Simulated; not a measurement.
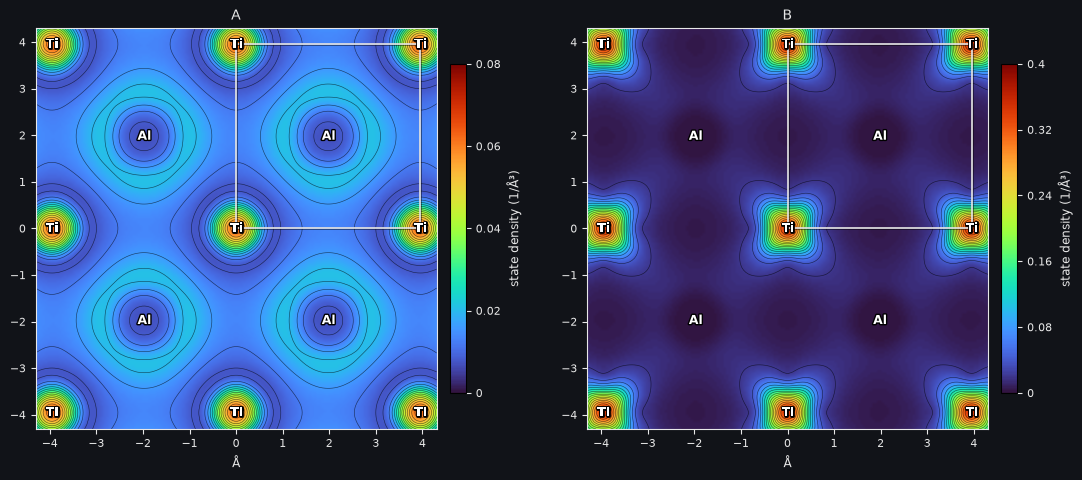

TiAl3: densities of the states in two energy windows, on the (010) plane of the conventional cell.

Space group Pm-3m. The cell comes from a database of computed structures, not from a measurement.

The calculation used DFT PBEsol, scalar-relativistic, plane waves, PAW.

The plotted fields are those of the smooth pseudo-waves, so they aren't physical inside the PAW spheres.

**Match the panels to the energy ranges (zero at the Fermi level): −7.2 to −3.6 eV and −1.2 to 0.0 eV.**

Panel A: −7.2 to −3.6 eV, the middle third of the occupied valence band, mainly Al 3p (55 %), Al 3s (30 %) and Ti 3d (10 %).
Panel B: −1.2 to 0.0 eV, the filled states just under the Fermi level, mainly Ti 3d (60 %) and Al 3p (30 %).
The characters are Löwdin shares on a minimal set of atomic orbitals. At the bottom of an sp band the diffuse p orbitals of such a set take a share of s-like charge between the atoms, so the p share there is overstated.

Of two timed runs behind this (inputs of 4 atoms), the shorter took 1.4 s of wall time and the longer 9.9 s, on 2 threads of Arm Neoverse V1. The hosts were shared, so the times are rough. The program was a development build.
